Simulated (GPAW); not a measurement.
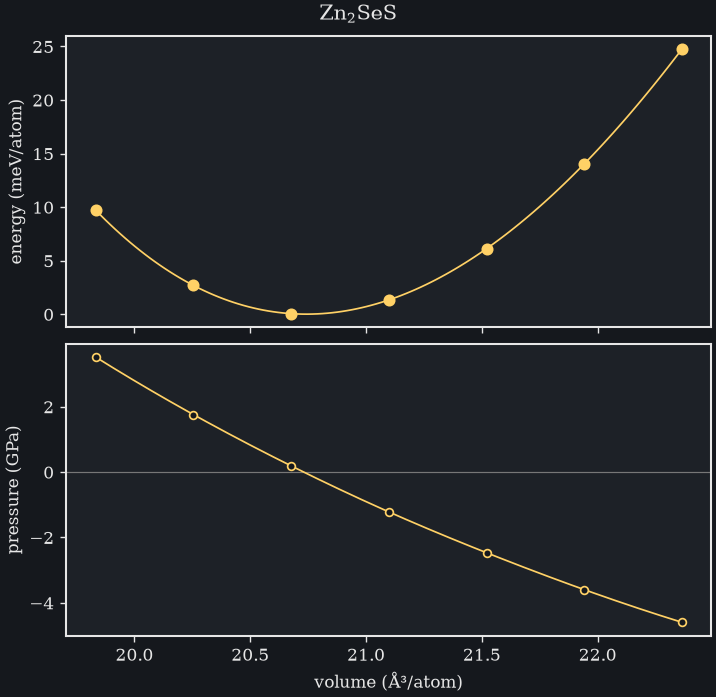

Plotted: energy and pressure against volume for Zn₂SeS, space group P-4m2 (No. 115).

Cell as given: a = 3.909 Å, b = 3.909 Å, c = 5.522 Å, α = 90.00°, β = 90.00°, γ = 90.00°; 4 atoms.

Method: PAW DFT in plane waves, on a grid or in atomic orbitals, no spin polarisation; energies at scaled volumes of the given cell, shape and fractions fixed, counted from the fit's minimum, third-order Birch-Murnaghan fit (GPAW 26.7.0). Level: PBEsol.

- k mesh: 7×7×5
- occupations: Fermi–Dirac
- smearing width: 0.05 eV
- potentials: PAW data sets made by gpaw setup for the functional
- wave cutoff: 600 eV
- program settings: basis pw

Tabulate the plotted points.

| volume (Å³/atom) | energy (meV/atom) | pressure (GPa) |
| --- | --- | --- |
| 19.83 | 9.71 | 3.52 |
| 20.25 | 2.68 | 1.76 |
| 20.68 | 0.05 | 0.19 |
| 21.10 | 1.33 | −1.22 |
| 21.52 | 6.12 | −2.47 |
| 21.94 | 14.04 | −3.60 |
| 22.36 | 24.77 | −4.60 |

Caveats: the atomic fractions, and in a volume scan the shape, are frozen while scaling, which makes layered, chain and framework solids too stiff.

Time and hardware: the PBEsol equation of state behind this (4 atoms in its input) needed 6.4 min of wall time on one thread of Intel Xeon Platinum 8259CL (Skylake/Cascade Lake). The host was shared, so the time is rough.
